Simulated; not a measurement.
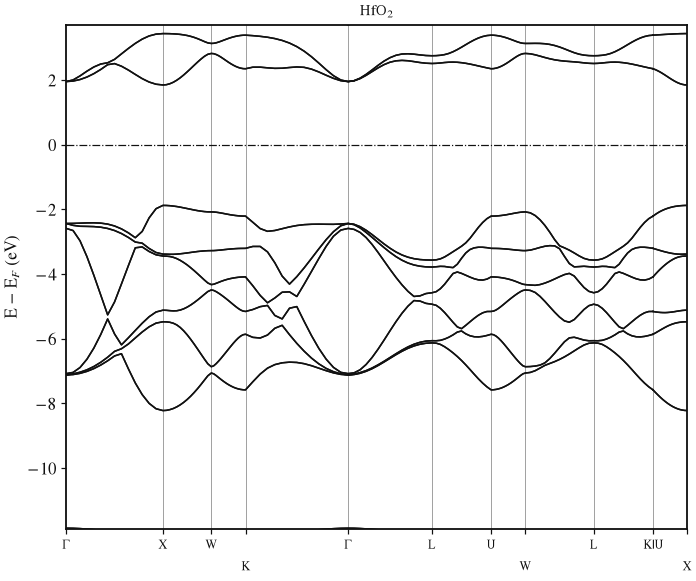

Write a caption that states what the plot shows.

Band structure of fluorite-type HfO2, space group Fm-3m, 3 atoms in the primitive cell (cubic a = 5.115 Å). Method: PBE, built-in PAW, spin-orbit coupling, no magnetisation, 9×9×9 k mesh, 420 eV cutoff. Energies are counted from the Fermi level.

A wide-gap semiconductor or insulator. The gap along this path is 3.72 eV and direct: both edges lie at X. The top valence band spans 1.7 eV and the lowest conduction band 1.0 eV. The direct gaps are 3.72 eV at X, 4.56 eV at U and 4.39 eV at Γ.

LDA, GGA and most meta-GGA functionals understate gaps. The usual form of HfO2 is monoclinic (baddeleyite).

The PBE band structure with spin-orbit coupling behind this (3 atoms in its input) took 21 s on 2 threads of Arm Neoverse V2, with a peak memory of 0.53 GiB. The host was shared with other jobs. The program was a development build.
